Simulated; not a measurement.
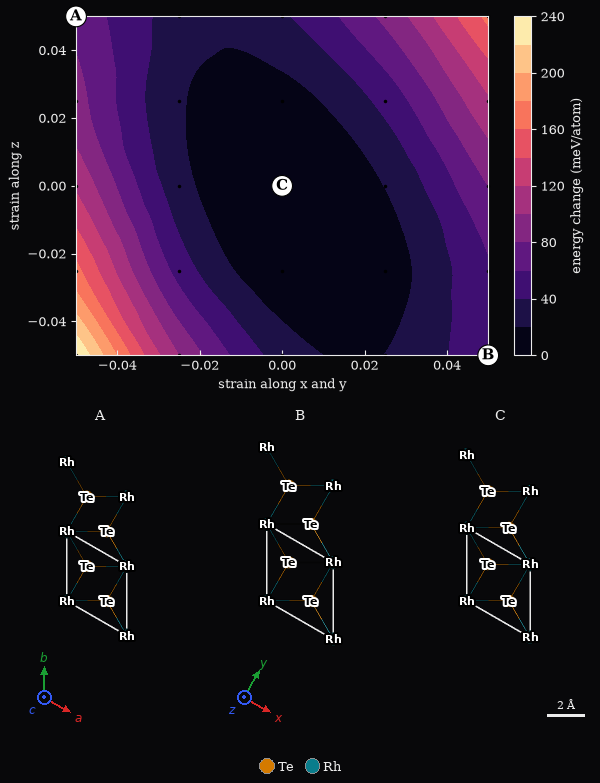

A scan of crystalline TeRh (P6_3/mmc): the cell is strained equally along x and y and separately along z, with the atoms kept at their fractional coordinates. x, y and z are the Cartesian axes of the input. The map is interpolated between the computed points (dots). The lettered frames are marked on it. Style: ball-and-stick. Shown: the cell of the calculation, repeated 1 × 2 × 1 with one cell outlined, along the c axis.

The calculation used DFT PBEsol, scalar-relativistic, plane waves, PAW. Set-up: plane-wave cutoff 420 eV; k-point mesh 12 × 12 × 8; occupations gaussian; smearing width 0.15 eV; no spin polarisation. Energies (free energies at the smearing named) are counted from the cell as listed in its source, which wasn't relaxed.

What does the map show?

Answer. In pairs of (strain along x and y; strain along z): the lowest computed point lies at (0.000, 0.000) (0.0 meV/atom), the highest at (−0.050, −0.050) (238.9 meV/atom). The valley is tilted: raising the in-plane strain is made harder by raising the strain along z. Over the ranges scanned the energy rises more along the first axis, the in-plane strain. The pressure runs from −14.7 GPa at (0.050, 0.050) to 32.4 GPa at (−0.050, −0.050). The frames lie at A (−0.050, 0.050): 73.3 meV/atom, B (0.050, −0.050): 54.5 meV/atom, C (0.000, 0.000): 0.0 meV/atom.

Time and hardware: 24 of the runs behind this (PBEsol single point; inputs of 4 atoms) needed 13 to 24 s of wall time each (median 15 s), on one thread of Arm Neoverse V1. Launch command: `dft run input.yaml --threads 1 --pin off --max-ram 2560MiB --backend cpu --events-out ev --progress --plain --runs-dir out`. The hosts were shared, and the program was a development build.
